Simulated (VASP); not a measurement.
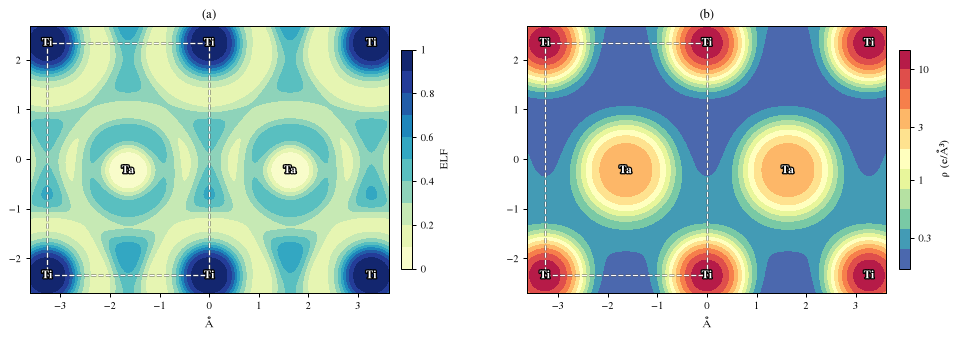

Figure 1: TaTi. (a) electron localisation function; (b) valence charge density (pseudo) on the (010) plane of the conventional cell.

Space group Cmm2; a structure from a database of computed crystals, not necessarily the ambient phase; changed on purpose from its base cell (all Ta atoms moved +0.225 Å, as atom 2 along Cartesian [0 0 1]); not relaxed (largest force 1.0 eV/Å).

Theory: VASP 6.6.1, Kohn-Sham DFT of a periodic cell, PBEsol, VASP PAW PBE potentials, recommended.

Input file:

```
SYSTEM = TaTi
PREC = Accurate
ENCUT = 520
EDIFF = 1E-7
ISMEAR = 0
SIGMA = 0.15
LREAL = .False.
LASPH = .True.
NELM = 100
ALGO = Fast
ISIF = 2
LWAVE = .False.
LCHARG = .True.
GGA = PS
LELF = .True.
LVHAR = .True.
NBANDS = 18
```

Launched as:

```sh
cat potpaw_PBE.64/Ti_sv/POTCAR potpaw_PBE.64/Ta_pv/POTCAR > POTCAR
mpirun -np 1 vasp_std > vasp.out
```

Below, planes, directions and counts refer to the conventional cell (a = 3.27 Å, b = 4.59 Å, c = 4.68 Å, α = 90.00°, β = 90.00°, γ = 90.00°).

What does the map show?

Answer. The plane passes through Ti and Ta nuclei.
Ta–Ti (2.67 Å): ρ is about 0.31 e/Å³ halfway; the ELF is about 0.20 at the midpoint: no localised pair shows between them.
Between the atoms the lowest density in this plane is 0.16 e/Å³.
The features right at Ti lie inside the PAW spheres, where the map follows smoothed inner orbitals and isn't to be read closely.

The PBEsol single point behind this (2 atoms in its input) took 9.5 min (wall time) on one MPI rank of Intel Xeon Platinum 8488C (Sapphire Rapids). The host was shared with other jobs.
